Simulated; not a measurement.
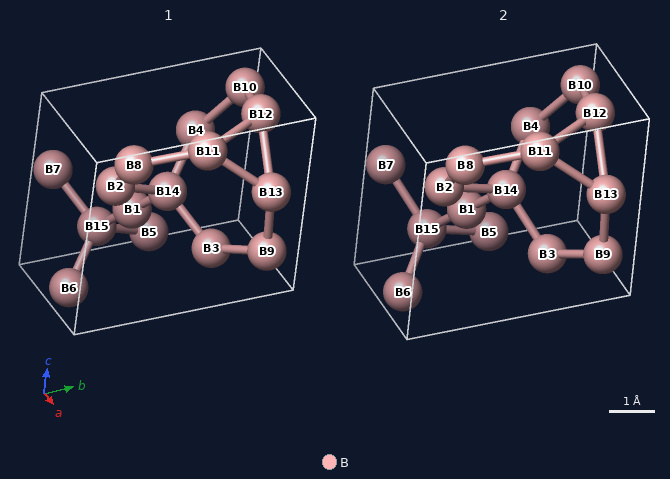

Two geometries of a crystal of B (built on the database_166 type) (coarse preliminary run), drawn at one scale. One is the start of a relaxation, the other its converged end. The picture is a ball-and-stick view of the cell of the calculation (origin shifted), seen slightly off an axis.

Level of theory: DFT PBE, scalar-relativistic, plane waves, PAW. (plane-wave cutoff 420 eV; k-point mesh 6 × 6 × 6; occupations gaussian; smearing width 0.1 eV; no spin polarisation; cell and atoms relaxed; force threshold 0.04 eV/Å; at most 70 steps)

**Which of the two is the end point?**

Structure 2 is the relaxed one. Case: structure reported for this formula (R-3m, No. 166). The largest moves relative to the cell, 0.18 Å, are those of B14 and B15. B14 goes along [1 1 1]. Cell: a = b = c 5.161 → 5.224 Å (+1.2 %), α 65.6° → 67.5°, β 65.6° → 67.5°, γ 65.6° → 67.5°. Volume +7.3 %. Near-neighbour distances that change, for instance: B1–B14 1.439 → 1.616 Å, B2–B14 1.598 → 1.697 Å, B11–B12 1.810 → 1.886 Å, B2–B6 1.764 → 1.792 Å. Among the angles between lasting bonds that change: B9–B3–B14 119.5° → 109.9°, B1–B15–B5 99.6° → 91.5°, B11–B3–B14 121.4° → 127.4°. The space group stays R-3m (No. 166). After 6 accepted moves (8 points after the start) the energy has fallen by 1.716 eV per cell of the calculation. The largest force component goes from 5 to 0.0048 eV/Å. The pressure goes from 21.82 to 0.00 GPa. At 2 points the geometry stayed and the basis and grid were re-selected for the new cell (energy shift of 25.5 meV per cell of the calculation at most each time).

Run time: the PBE cell relaxation behind this (15 atoms in its input) took 62 s of wall time on one thread (processor not recorded). The program was a development build.
